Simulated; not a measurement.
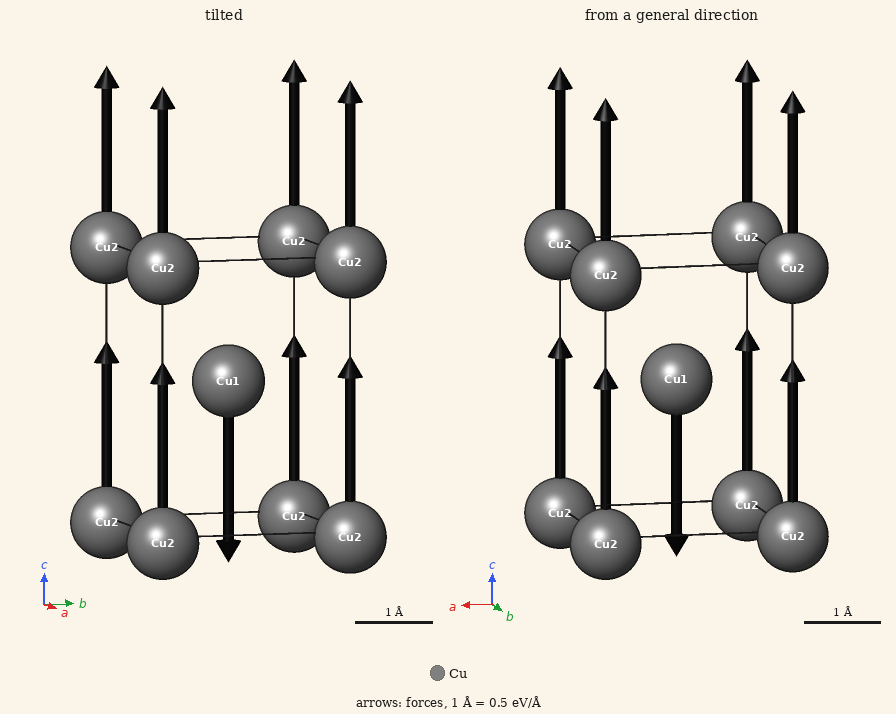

Shown here is a spheres-only view of the crystal, taken slightly off an axis and from a general direction. The edges of the simulation cell are marked. The arrows are the computed forces on the atoms.

System: Cu. Method: DFT PBEsol, scalar-relativistic, plane waves, PAW; plane-wave cutoff 420 eV, an 18×18×14 sampling of the Brillouin zone, Gaussian smearing of 0.15 eV, no spin polarisation.

**Is the structure at rest?**

No. The atoms still feel forces of up to about 0.97 eV/Å, far above a usual threshold of 0.01 to 0.03 eV/Å.

**Where does the largest force act?**

Cu1 and Cu2, about 0.97 eV/Å.

It goes back to a structure as deposited in the Crystallography Open Database. The cell was then strained or its atoms displaced on purpose. A calculation with the program used it as input.

The PBEsol single point behind this (2 atoms in its input) took 2.1 s of wall time on 2 threads of AMD EPYC 9R45 (Zen 5), with a peak memory of 0.52 GiB. The host was shared, and the program was a development build.
